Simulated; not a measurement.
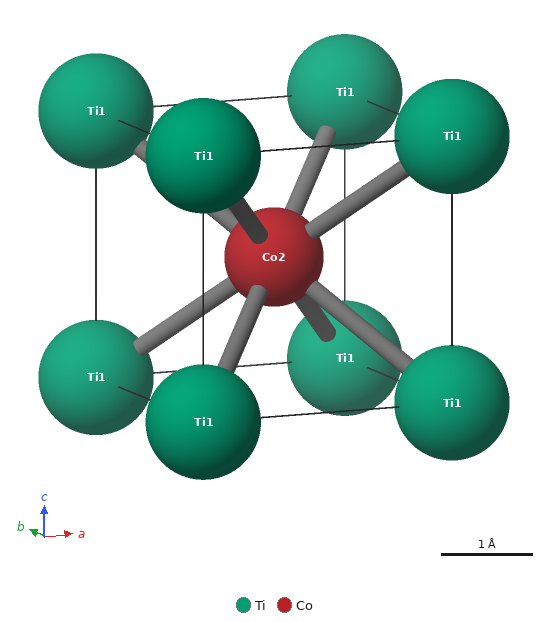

Fig. 1: The structure of run 1 (ball-and-stick view of the cell of the calculation, seen slightly off an axis; atoms are numbered from 1 in the order of the input). An atom can appear more than once, as a periodic image. Near neighbours in the periodic cell (some may lie outside the picture): Ti has 8 Co at 2.59 Å; Co has 8 Ti at 2.59 Å.

## What a change does: geometry relaxation on TiCo

System: TiCo (Pm-3m, 2 atoms in the cell).
Method of run 1: DFT PBE, scalar-relativistic, plane waves, PAW, spin-polarised.

The structure derives from a Materials Project entry. Text and figures count atoms from 1; the logs count them from 0 in places.

### Input, run 1
```yaml
crystal:
  lattice:
    - [2.98611099, 0.0, 0.0]
    - [0.0, 2.98611099, 0.0]
    - [0.0, 0.0, 2.98611099]
  atoms:
    - { symbol: Ti, position: [0.0, 0.0, 0.0] }
    - { symbol: Co, position: [0.5, 0.5, 0.5], spin: 0.6 }
basis:
  ecutwfc: 420
kpoints:
  mp_grid: { grid: [14, 14, 14] }
hamiltonian:
  xc: pbe
scf:
  occupations: { method: gaussian, width: 0.1 }
output:
  forces: true
  stress: true
  eigenvalues: true
  populations: true
magnetization:
  spin_polarized: true
relax:
  adjacent_minimum: "off"
  f_tol: 0.005
  max_steps: 80
  cell: { stress_tol: 0.05 }
```

Launched with:
```bash
dft run input.yaml --threads 2 --pin off --max-ram 5120MiB --backend cpu --events-out ev --progress --plain --runs-dir out
```

Hardware: 2 threads of Arm Neoverse V1, 24 GiB of memory available, shared host.

### Output, shortened to warnings, some set-up lines, iterations and results (run 1)
```
Basis set: ecut = 420 eV, 485 PW (Γ), exchange–correlation on 40×40×40 points (8 copies of the dense FFT grid, shifted against one another)
Symmetry: 48 space group operations
k-points: 120 of 2744
Initial density: superposition of atomic densities (chi_scale 0.1, normalization cell)
[...]
SCF iter   1: F=—  HF=-7626.290820 eV  |F-HF|=—  |Δ(HF+E_count)|=         —  Δρ=6.06e-2 (↑3.54e-2 ↓6.06e-2)  dr2=1.57e0  dr2_m=6.96e-2  M=0.665 μB ∫|m|=0.721 μB  β_m=0.30  …
SCF iter   2: F=—  HF=-7625.803962 eV  |F-HF|=—  |Δ(HF+E_count)|=   4.87e-1  Δρ=2.80e-2 (↑2.76e-2 ↓2.80e-2)  dr2=7.66e-1  dr2_m=4.51e-2  M=0.662 μB ∫|m|=0.742 μB  β_m=0.38  …
SCF iter   3: F=—  HF=-7626.345353 eV  |F-HF|=—  |Δ(HF+E_count)|=   5.41e-1  Δρ=2.98e-2 (↑9.76e-3 ↓2.98e-2)  dr2=2.25e-1  dr2_m=4.62e-2  M=0.732 μB ∫|m|=0.797 μB  β_m=0.35  …
SCF iter   4: F=—  HF=-7626.401180 eV  |F-HF|=—  |Δ(HF+E_count)|=         —  Δρ=3.67e-2 (↑3.67e-2 ↓2.32e-2)  dr2=7.32e-2  dr2_m=2.08e-1  M=0.891 μB ∫|m|=1.023 μB  β_m=0.35  …
SCF iter   5: F=—  HF=-7626.563341 eV  |F-HF|=—  |Δ(HF+E_count)|=   1.62e-1  Δρ=2.73e-2 (↑1.53e-2 ↓2.73e-2)  dr2=3.04e-2  dr2_m=1.07e-1  M=0.894 μB ∫|m|=1.056 μB  β_m=0.51  …
[... 25 lines ...]
SCF iter   4: F=—  HF=-7626.626586 eV  |F-HF|=—  |Δ(HF+E_count)|=  7.28e-12  Δρ=4.22e-7 (↑3.17e-7 ↓4.22e-7)  dr2=7.86e-11  dr2_m=1.51e-12  M=0.887 μB ∫|m|=1.106 μB  β_m=0.46  …
SCF iter   5: F=—  HF=-7626.626586 eV  |F-HF|=—  |Δ(HF+E_count)|=  2.09e-11  Δρ=1.82e-7 (↑1.82e-7 ↓5.23e-8)  dr2=4.66e-12  dr2_m=2.80e-12  M=0.887 μB ∫|m|=1.106 μB  β_m=0.67  …
SCF iter   6: F=-7626.626586 eV  HF=-7626.626586 eV  |F-HF|=1.82e-12  |Δ(HF+E_count)|=    0.00e0  Δρ=3.96e-8 (↑3.96e-8 ↓3.15e-8)  dr2=1.38e-12  dr2_m=4.05e-14  M=0.887 μB …
SCF 3 converged in 6 iterations: F = -7626.626586 eV  dr2 = 1.38e-12
relax step   3: F+E_penalty+E_count = -7626.62658622 eV  Δ(F+E_penalty+E_count) = +1.632e-6 eV  max|allowed force component| = 6.179e-30 eV/Å  Δτ_max = 0.0000 Å  P = -0.006 …
basis re-selected at this cell: Δ(F+E_penalty+E_count) = +1.632e-6 eV, ΔP = -0.001 GPa vs the last step (what re-selecting the basis moved, of the pressure what is left beyond the Pulay correction that the steps carried, after the strain that the cell walked since its last selection, with what the …
SCF converged after 6 iterations
Magnetization: 0.8867 μB (14.9433 up, 14.0567 down)
Absolute magnetization: 1.1112 μB (∫|ρ↑−ρ↓|, with the PAW one-centre terms)
Spin contamination: 0.0734 ħ² per cell (⟨S²⟩ above its minimum at these occupations)
Per-site moments (μB) at R_I (Å): [(-0.0323139143810324, 1.06655770489388), (0.9889472967740935, 1.06655770489388)]
Free energy (F): -7626.626586 eV
Harris-Foulkes:  -7626.626586 eV  (|F-HF|=1.82e-12)
Internal energy: -7626.617087 eV  (E = F + TS)
E sigma→0 (E₀):  -7626.621836 eV
Entropy (-TS):   -0.009499 eV (-4.750 meV/atom)
Fermi energy:    16.652170 eV
--- Per-component energies (eV) ---
  E_band       = -404.765053
  E_kinetic    = 729.210917
  E_local      = -3882.127468  (includes V_loc(G=0)·N_el)
  E_nonlocal   = 459.836500
  E_hartree    = 1638.600417
  E_xc         = -257.691530
  E_vxc        = -328.745440  (∫ρ·V_xc dr)
  E_paw        = -2562.738686  (= ΣΔE_a)
  E_vpaw       = -660.140526  (= ΣTr[D̂ρ^β])
  E_aug_tail   = 0.000175  (compensation charges beyond the density's cutoff)
  E_ewald      = -3751.707412
  E_smearing   = -0.009499  (= −TS)
  E_closure    = -0.000000  (closes the sum)
  Σ components = -7626.626586   (vs F -7626.626586, Δ=0.00e0)
--- Forces (eV/Å), atoms counted from 1 ---
  atom   1  Ti     0.00000000     0.00000000     0.00000000
  atom   2  Co     0.00000000     0.00000000    -0.00000000
  max |Σ_I F_I| component: 1.29e-29 eV/Å
--- Stress (GPa, compression-positive) ---
       -0.005610      -0.000000      -0.000000
       -0.000000      -0.005610       0.000000
       -0.000000      -0.000000      -0.005610
  P = ⅓ Tr σ = -0.0056 GPa (-0.056 kbar)
--- Relaxed structure (2 steps of the walk, 2 accepted, 1 SCFs on fresh bases) ---
  F+E_penalty+E_count = -7626.62658622 eV   max|allowed force component| = 6.179e-30 eV/Å   (the final SCF, on the basis selected at the relaxed cell)
  cell:  # Å, volume = 26.6127 Å³
    - [2.985587287402429, -1.6049416203226965e-35, -3.209883240645393e-35]
    - [-1.6049416203226965e-35, 2.985587287402429, 0.0]
[...]
```

The input of run 2 differs as follows (lines with − go, lines with + come):
```diff
+  max_iter: 75
-  populations: true
+  initial_magnetization: 40
```

Predict how the results change.

The energy is the same within 0.01 meV per atom. The number of SCF iterations is the same. On the same kind of shared host run 2 took about 2.1 times as long.

### Output, shortened to warnings, some set-up lines, iterations and results (run 2)
```
Warning: where an SCF of this run starts from atoms to list the orders of its open shells, Ti (site 0, from 0) starts with 2.00 μB on its 3d shell, in the place of the 39.40 μB that the deck gives it: its open shells can hold no more by Hund's first rule. To start from spheres of the given moment, type scf.initial_density.shell_occupations: []
Basis set: ecut = 420 eV, 485 PW (Γ), exchange–correlation on 40×40×40 points (8 copies of the dense FFT grid, shifted against one another)
Symmetry: 48 space group operations
k-points: 120 of 2744
Initial density: superposition of atomic densities (chi_scale 0.1, normalization cell)
[...]
SCF iter   1: F=—  HF=-7625.480183 eV  |F-HF|=—  |Δ(HF+E_count)|=         —  Δρ=1.10e-1 (↑1.10e-1 ↓5.73e-2)  dr2=2.42e0  dr2_m=1.05e0  M=1.015 μB ∫|m|=1.076 μB  β_m=0.30  …
SCF iter   2: F=—  HF=-7625.104041 eV  |F-HF|=—  |Δ(HF+E_count)|=   3.76e-1  Δρ=6.40e-2 (↑6.40e-2 ↓3.80e-2)  dr2=8.57e-1  dr2_m=5.13e-1  M=1.037 μB ∫|m|=1.078 μB  β_m=0.40  …
SCF iter   3: F=—  HF=-7625.886077 eV  |F-HF|=—  |Δ(HF+E_count)|=   7.82e-1  Δρ=3.48e-2 (↑2.71e-2 ↓3.48e-2)  dr2=1.63e-1  dr2_m=1.72e-1  M=1.040 μB ∫|m|=1.078 μB  β_m=0.44  …
SCF iter   4: F=—  HF=-7626.645674 eV  |F-HF|=—  |Δ(HF+E_count)|=         —  Δρ=7.16e-2 (↑6.58e-2 ↓7.16e-2)  dr2=3.18e-2  dr2_m=1.14e0  M=0.951 μB ∫|m|=1.034 μB  β_m=1.00  …
SCF iter   5: F=—  HF=-7626.698778 eV  |F-HF|=—  |Δ(HF+E_count)|=   5.31e-2  Δρ=3.86e-2 (↑3.86e-2 ↓3.77e-2)  dr2=9.83e-1  dr2_m=6.21e-4  M=0.918 μB ∫|m|=1.058 μB  β_m=0.44  …
[... 25 lines ...]
SCF iter   5: F=—  HF=-7626.626586 eV  |F-HF|=—  |Δ(HF+E_count)|=  1.82e-11  Δρ=9.82e-8 (↑9.82e-8 ↓4.62e-8)  dr2=7.76e-13  dr2_m=8.33e-13  M=0.887 μB ∫|m|=1.106 μB  β_m=0.59  …
SCF iter   6: F=—  HF=-7626.626586 eV  |F-HF|=—  |Δ(HF+E_count)|=  1.82e-12  Δρ=5.16e-8 (↑5.16e-8 ↓3.27e-8)  dr2=1.38e-13  dr2_m=3.79e-13  M=0.887 μB ∫|m|=1.106 μB  β_m=0.80  …
SCF iter   7: F=-7626.626586 eV  HF=-7626.626586 eV  |F-HF|=1.82e-12  |Δ(HF+E_count)|=  3.64e-12  Δρ=5.63e-8 (↑5.16e-8 ↓5.63e-8)  dr2=3.56e-12  dr2_m=3.85e-15  M=0.887 μB …
SCF 3 converged in 7 iterations: F = -7626.626586 eV  dr2 = 3.56e-12
relax step   3: F+E_penalty+E_count = -7626.62658631 eV  Δ(F+E_penalty+E_count) = +1.622e-6 eV  max|allowed force component| = 4.404e-30 eV/Å  Δτ_max = 0.0000 Å  P = -0.005 …
basis re-selected at this cell: Δ(F+E_penalty+E_count) = +1.622e-6 eV, ΔP = -0.001 GPa vs the last step (what re-selecting the basis moved, of the pressure what is left beyond the Pulay correction that the steps carried, after the strain that the cell walked since its last selection, with what the …
SCF converged after 7 iterations
Magnetization: 0.8867 μB (14.9433 up, 14.0567 down)
Absolute magnetization: 1.1112 μB (∫|ρ↑−ρ↓|, with the PAW one-centre terms)
Spin contamination: 0.0734 ħ² per cell (⟨S²⟩ above its minimum at these occupations)
Per-site moments (μB) at R_I (Å): [(-0.03230954518269985, 1.0665555631839905), (0.9889361763234773, 1.0665555631839905)]
Free energy (F): -7626.626586 eV
Harris-Foulkes:  -7626.626586 eV  (|F-HF|=1.82e-12)
Internal energy: -7626.617087 eV  (E = F + TS)
E sigma→0 (E₀):  -7626.621837 eV
Entropy (-TS):   -0.009500 eV (-4.750 meV/atom)
Fermi energy:    16.652292 eV
--- Per-component energies (eV) ---
  E_band       = -404.761750
  E_kinetic    = 729.211299
  E_local      = -3882.116015  (includes V_loc(G=0)·N_el)
  E_nonlocal   = 459.836492
  E_hartree    = 1638.596296
  E_xc         = -257.691653
  E_vxc        = -328.745607  (∫ρ·V_xc dr)
  E_paw        = -2562.738735  (= ΣΔE_a)
  E_vpaw       = -660.140622  (= ΣTr[D̂ρ^β])
  E_aug_tail   = 0.000175  (compensation charges beyond the density's cutoff)
  E_ewald      = -3751.714946
  E_smearing   = -0.009500  (= −TS)
  E_closure    = 0.000000  (closes the sum)
  Σ components = -7626.626586   (vs F -7626.626586, Δ=0.00e0)
--- Forces (eV/Å), atoms counted from 1 ---
  atom   1  Ti    -0.00000000     0.00000000     0.00000000
  atom   2  Co     0.00000000     0.00000000    -0.00000000
  max |Σ_I F_I| component: 8.02e-30 eV/Å
--- Stress (GPa, compression-positive) ---
       -0.004624      -0.000000      -0.000000
       -0.000000      -0.004624      -0.000000
       -0.000000      -0.000000      -0.004624
  P = ⅓ Tr σ = -0.0046 GPa (-0.046 kbar)
--- Relaxed structure (2 steps of the walk, 2 accepted, 1 SCFs on fresh bases) ---
  F+E_penalty+E_count = -7626.62658631 eV   max|allowed force component| = 4.404e-30 eV/Å   (the final SCF, on the basis selected at the relaxed cell)
  cell:  # Å, volume = 26.6126 Å³
    - [2.9855812921695506, -1.6049416203226965e-35, 8.024708101613482e-36]
[...]
```

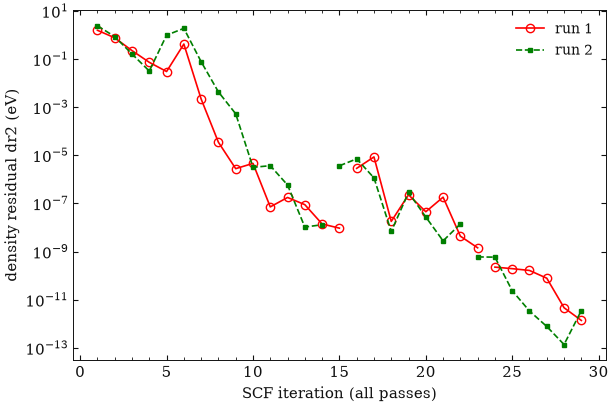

Fig. 2: Convergence of the two runs: density residual dr2 against the SCF iteration. A break in a curve parts two SCF passes. Run 1 takes 29 iterations in all, and run 2 takes 29.

### The two runs side by side

```csv
quantity,run 1,run 2
outcome,converged,converged
free energy per atom (eV),−3813.3133,−3813.3133
"energy per atom, smearing taken to zero (eV)",−3813.3109,−3813.3109
gap on the mesh (eV),0.00,0.00
net moment of the cell (μB),0.89,0.89
absolute moment of the cell (μB),1.11,1.11
pressure (GPa),−0.01,0.00
largest force (eV/Å),0.000,0.000
SCF iterations,29,29
irreducible k-points,120,120
wall time (shared host),16 s,33 s
```

For run 2: A setting was made wrong on purpose: a spin that needn't suit the system (`magnetization`). It hardly changed the energy here: the run converged to that of the sound run within 1 meV per atom. Warnings: starting moments were lost or changed.
